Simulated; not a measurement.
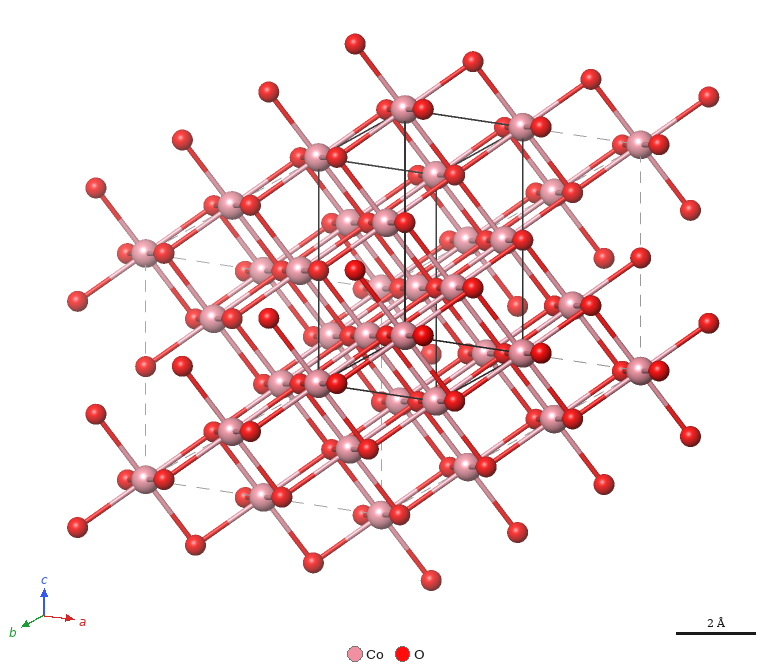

Structure drawing (ball-and-stick), viewed from a general direction. A 2×3×1 array of cells is drawn; the conventional unit cell has the solid edges. Some neighbours outside the box are added.

The material is CoO. The structure has R-3m (No. 166) symmetry and a rhombohedral (trigonal R) lattice. The cell has 6 atoms, namely 3 Co, 3 O. Each Co atom is coordinated by six O in an octahedral arrangement at about 2.1 Å. Each O has six Co in an octahedral arrangement at about 2.1 Å. The bonds build a three-dimensional framework.

Origin of the cell: a structure listed in the Materials Project. The geometry was optimised with the program, DFT PBE, scalar-relativistic, plane waves, PAW.

A run of the PBE cell relaxation behind this (2 atoms in its input) took 5.1 min of wall time on one thread of AMD EPYC 7R43 (Zen 3), with a peak memory of 0.67 GiB. The host was shared with other jobs. The program was a development build.
